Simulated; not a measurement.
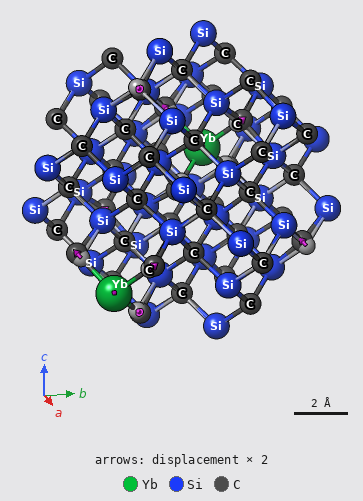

This is a relaxation of a defect cell of composition YbSi₁₅C₁₆. The starting structure is drawn faded, the final one solid; purple arrows show the displacements, 2 times their true length.

A ball-and-stick model of the atoms within 5.8 Å of the atom that moves most (axes of the conventional cell (2 times the calculation's cell) (origin shifted)), seen slightly off an axis. Lengths and directions refer to the drawn axes.

Computed with an electronic-structure code, DFT PBE+U, scalar-relativistic, plane waves, PAW. Set-up: plane-wave cutoff 420 eV; k-point mesh 2 × 2 × 2; occupations gaussian; smearing width 0.02 eV; mesh shifted by (0.5, 0.5, 0.5); U Yb 6.0 eV; collinear spin; atoms relaxed in a fixed cell; force threshold 0.03 eV/Å; at most 40 steps.

Atoms of which element are displaced furthest, and by how much?

Carbon: up to 0.41 Å, against 0.11 Å for ytterbium.

What happened in the run?

The energy falls by 4.242 eV per cell of the calculation in 18 accepted moves (19 points after the start). Largest force component: 4.7 eV/Å at the start, 0.0034 eV/Å at the end. The line search rejected the trial step at point 13 of the run, counted from 0. The forces were under the threshold at step 4 (counted from 0), but the run went on from there. The largest move is that of a C atom, 0.41 Å along [1 −1 −1]. By element the largest moves are C 0.41 Å, Yb 0.11 Å, Si 0.07 Å. The cell doesn't change. Some distances before and after: C–Yb 1.896 → 2.196 Å, C–Si 1.896 → 1.830 Å, C–Si 1.896 → 1.858 Å, C–Si 1.896 → 1.910 Å. Among the angles between lasting bonds that change: C–Si–C 109.5° → 97.3°, Yb–C–Si 109.5° → 98.5°, Si–C–Si 109.5° → 117.9°. The run may lie on a higher electronic state than the lowest, so the end point isn't shown to be the ground-state structure. The run took 5.8 min on 8 threads of Arm Neoverse V2 (shared host), peak memory 1.6 GiB.

Limits of the set-up: the periodic images lie only 7.6 Å apart, so the values are limited by the cell's size.
